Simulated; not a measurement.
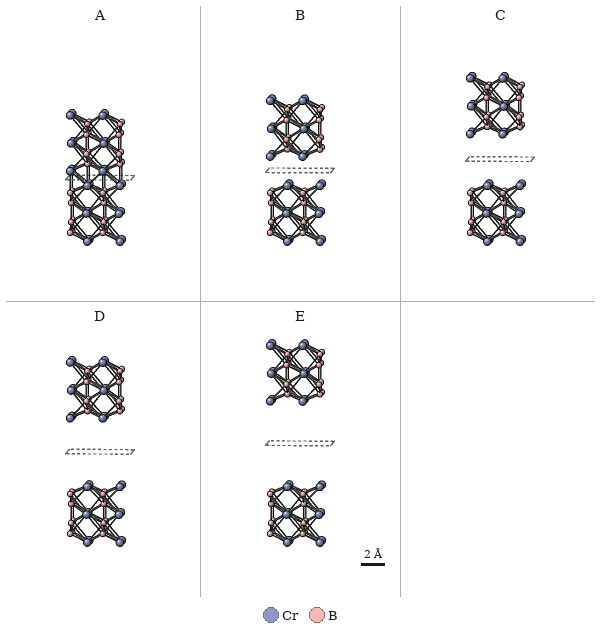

Frames of a one-coordinate scan of crystalline Cr2B3 (Cmcm). The picture is a ball-and-stick view of the layers on both sides of the dashed plane, seen from the side, nearly along that plane.

The calculation used DFT PBEsol, scalar-relativistic, plane waves, PAW. Set-up: plane-wave cutoff 420 eV; k-point mesh 13 × 13 × 3; occupations gaussian; smearing width 0.15 eV; no spin polarisation. Energies (free energies at the smearing named) are counted from the relaxed crystal.

Which coordinate changes from frame to frame?

The crystal is pulled apart rigidly along the normal of the (0 −1 0) plane of the conventional cell, at a cut between a plane of Cr below and one of Cr above, 1.70 Å apart. In the frames the opening is −0.30 Å (A), 1.00 Å (B), 3.00 Å (C), 4.50 Å (D), 6.00 Å (E). One cut stands in each cell, which starts 18.0 Å high; nothing is relaxed, and the dashed outline marks the cut. Their energies are 1.60 J/m², 3.58 J/m², 6.76 J/m², 7.00 J/m², 7.02 J/m².

Timing: 12 of the runs behind this (PBEsol single point; inputs of 20 atoms) took 48 to 87 s of wall time each (median 58 s), on 2 threads of Arm Neoverse V1. The hosts were shared with other jobs. The program was a development build.
